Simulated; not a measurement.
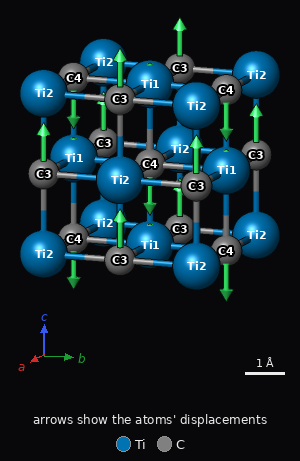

One vibrational mode of solid TiC at the zone centre of a doubled cell. The green arrows give the relative displacements of the atoms. The picture is a ball-and-stick view of the conventional cell (2 times the calculation's cell), seen slightly off an axis. Lengths and directions refer to the drawn axes.

The calculation used DFT PBEsol, scalar-relativistic, plane waves, PAW.

Input file:
```yaml
crystal:
  lattice:
    - [0.0, -2.1466854843, -2.1466854843]
    - [0.0, 2.1466854843, -2.1466854843]
    - [4.2933709686, 0.0, 0.0]
  atoms:
    - { symbol: Ti, position: [0.5, 0.5, 0.5] }
    - { symbol: Ti, position: [0.0, 0.0, 0.0] }
    - { symbol: C, position: [0.5, 0.5, 0.0] }
    - { symbol: C, position: [0.0, 0.0, 0.5] }
basis:
  ecutwfc: 420
kpoints:
  mp_grid: { grid: [20, 20, 14] }
hamiltonian:
  xc: pbesol
scf:
  occupations: { method: gaussian, width: 0.15 }
output:
  eigenvalues: true
phonons:
  method: fd
  supercell: [1, 1, 1]
  amplitude: 0.02
  eigenvectors: true
  dielectric: false
```

Run as
```bash
dft run input.yaml --threads 2 --pin off --max-ram 5120MiB --backend cpu --events-out ev --progress --plain --runs-dir out
```

> Give the character and frequency of this mode.

This is a doubly degenerate mode (one member of the set is drawn) at 538 cm⁻¹, level 3 of 5, counted from below (the three translations aside). All motion is along c; atoms of one kind move against one another, with no net shift of any sublattice; it stretches short C–Ti bonds (2.15 Å); the kinetic energy is shared as C 99 %, Ti 1 %. It changes sign from one half of the doubled cell to the other: it belongs to the zone boundary, q = (0, 1/2, 1/2) in the reciprocal vectors of the undoubled cell.

Cost: the PBEsol phonon run behind this took 2.2 min on 2 threads of Arm Neoverse V2, with a peak memory of 1.1 GiB. The host was shared, so the time is rough. The program was a development build.
